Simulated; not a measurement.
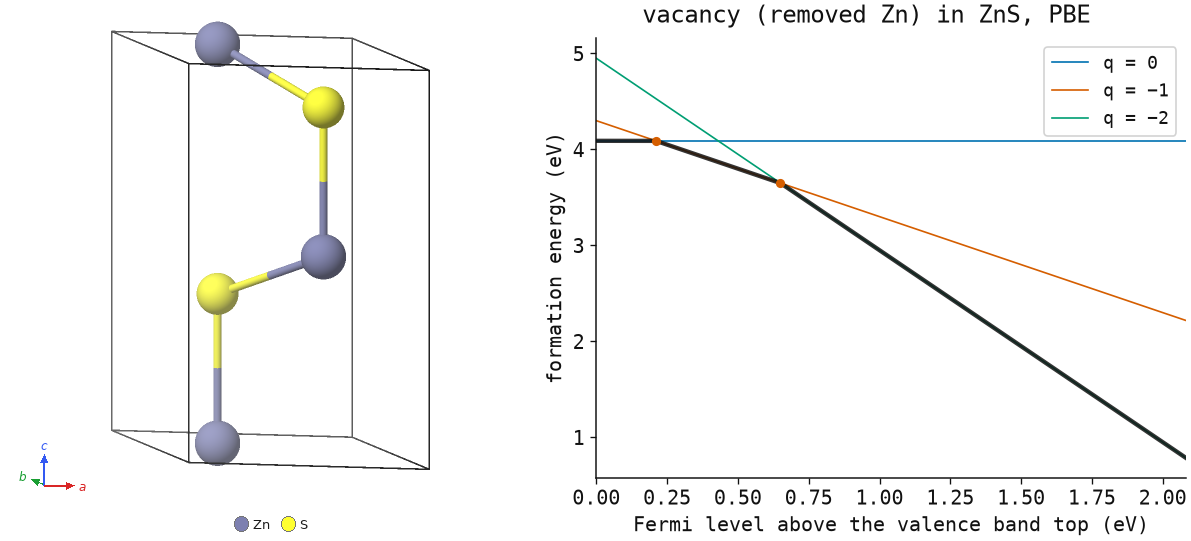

Method: charge states of a point defect in a periodic supercell, each relaxed, energies over the elements' standard states with the Fermi level at the host's valence band top, point-charge and potential alignment terms added, no band filling term, levels over that top; plane waves with PAW datasets; energies extrapolated to zero smearing. Level: PBE, allowed.

```
                   setting                                                        value
   host atoms in supercell                                                           36
               wave cutoff                                                       420 eV
                    k mesh                                                        2×2×2
               occupations                                                     Gaussian
            smearing width                                                      0.01 eV
                   k shift                                 (0.5, 0.5, 0.5) (mesh steps)
        start displacement                                                       0.05 Å
               defect kind                                                      vacancy
           removed element                                                           Zn
             added element                                                         none
              defect place  (0.3333, 0.6667, 0.0003) (fraction of the host cell vector)
                  host gap                                                     2.081 eV
static dielectric xx yy zz                                                 (9, 9, 9.61)
```

Cell as given: a = 3.844 Å, b = 3.844 Å, c = 6.305 Å, α = 90.00°, β = 90.00°, γ = 120.00°; 4 atoms.

Figure. Formation energy of each charge state against the Fermi level for vacancy (removed Zn) in ZnS. The thick line follows the lowest charge state; the axis spans the host's computed gap. The cell is drawn beside the plot.

The stable charge changes at 0.21 eV (0/−1) and 0.65 eV (−1/−2) above the valence band top. Of the charges run, the lowest is 0 at the valence band top, −2 at mid-gap and −2 at the conduction band bottom, 2.08 eV higher. With the Fermi level at mid-gap the formation energy is 2.9 eV against the elements' standard states.

Caveats: charged cell in a neutralising background; coarse k mesh; narrow smearing for a metal; random start near the defect, other minima possible; small supercell; starting moments lost.

Wall-clock times: PBE single point (36 atoms), 5.3 s on 4 threads of Intel Xeon Platinum 8488C (Sapphire Rapids); PBE relaxation (3 runs, 35 atoms), 4.1 to 8.1 min each on 4 threads of Arm Neoverse V2. Launch command: `dft run input.yaml --threads 4 --pin off --max-ram 10240MiB --backend cpu --events-out ev --progress --plain --runs-dir out`. This isn't a like-for-like benchmark. The machines were shared, and the program was a development build.
